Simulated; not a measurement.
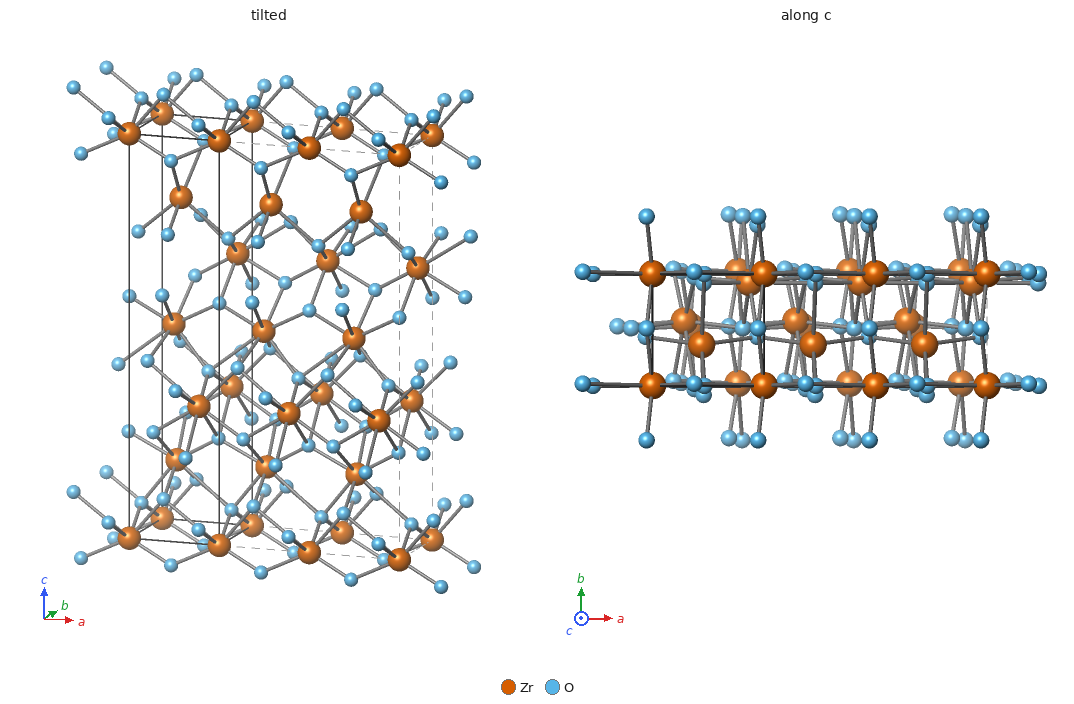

This ball-and-stick model is shown slightly off an axis and along the c axis. The structure is repeated 3×1×1 times; solid lines mark one unit cell. Some atoms of the next cells are drawn as well.

Zr6O11, a = 3.60 Å, b = 3.61 Å, c = 15.56 Å, α = 90.00°, β = 90.00°, γ = 90.00°.

Computed with an electronic-structure code, DFT PBEsol, scalar-relativistic, plane waves, PAW. Settings: 420 eV cutoff, a 10×10×4 k-point mesh, Fermi-Dirac smearing of 0.078 eV, no spin polarisation.

> Classify it as metallic or gapped, with the value.

A semiconductor at this level, with a gap of 0.11 eV on the k-mesh (the true edges may lie between mesh points, so the gap can be somewhat smaller).

> Under what pressure is the structure?

The computed pressure is 4.3 GPa (compressed: it would expand). The stress isn't hydrostatic: its largest component is 6.9 GPa in size.

Starting structure: a structure listed in the Materials Project. Later steps of the study changed the cell or its atoms. An electronic-structure calculation with the program was run on it.

At this level of theory the cell isn't at rest (compressed, at 4 GPa and force components up to 2.4 eV/Å), so its distances can differ from those at equilibrium, the more so the softer the solid.

Timing: the PBEsol single point behind this (17 atoms in its input) took 2.5 min of wall time on 4 threads of Intel Xeon at 2.7 GHz, with a peak memory of 2.4 GiB. Command: `dft run input.yaml --threads 4 --pin off --max-ram 9216MiB --backend cpu --events-out ev --progress --plain --runs-dir out`. The host was shared, and the program was a development build.
